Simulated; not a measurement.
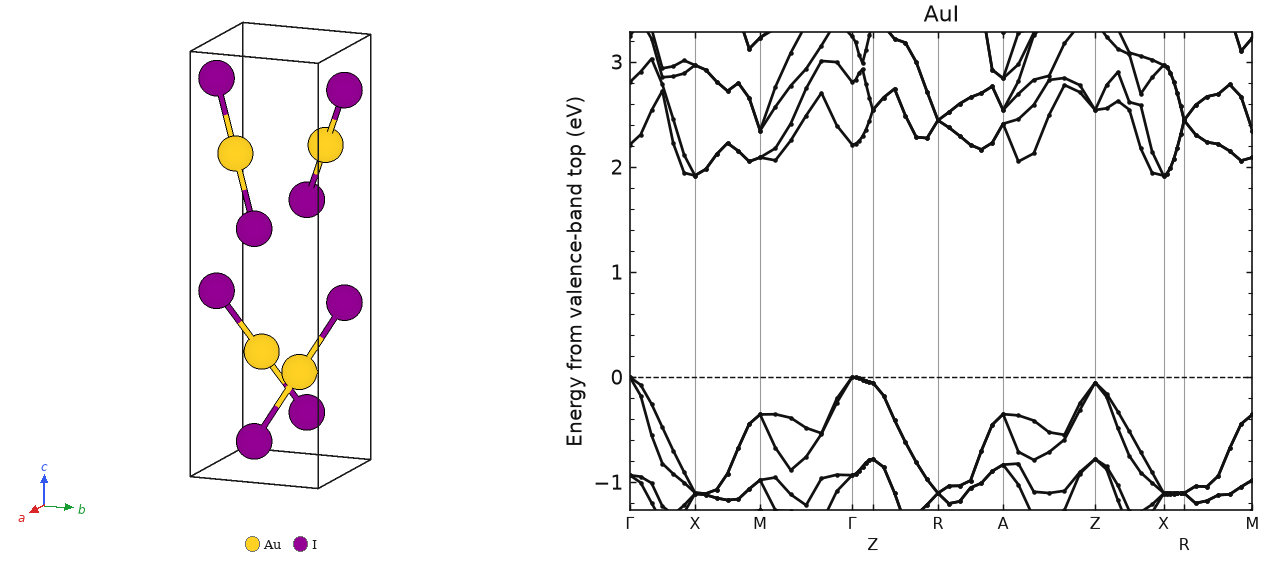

Band structure of AuI, space group P4_2/ncm (No. 138), 8 atoms in the cell, a database entry, rescaled, beside the structure. Level of theory: DFT with r2SCAN, PAW plane waves, no spin polarisation, 6×6×2 k mesh, 500 eV cutoff. Energies are counted from the top of the valence band. The path runs straight from each named point to the next. The path has few k points, so lines between them are rough.

The bands leave a gap. The gap along this path is 1.92 eV and indirect, from the valence-band top at Γ to the conduction-band bottom at X; the smallest direct gap is 2.21 eV, at Γ. Two bands meet at the valence-band top at Γ: it is doubly degenerate (spin aside). The top valence band spans 1.1 eV and the lowest conduction band 0.9 eV. The direct gaps are 2.45 eV at M, 3.02 eV at X and 2.21 eV at Γ.

Spin-orbit coupling is left out, which matters for Au and I.

Run time: the run behind this (8 atoms in its input) took 1.9 min (wall time) on one thread (processor not recorded). The program was a development build.
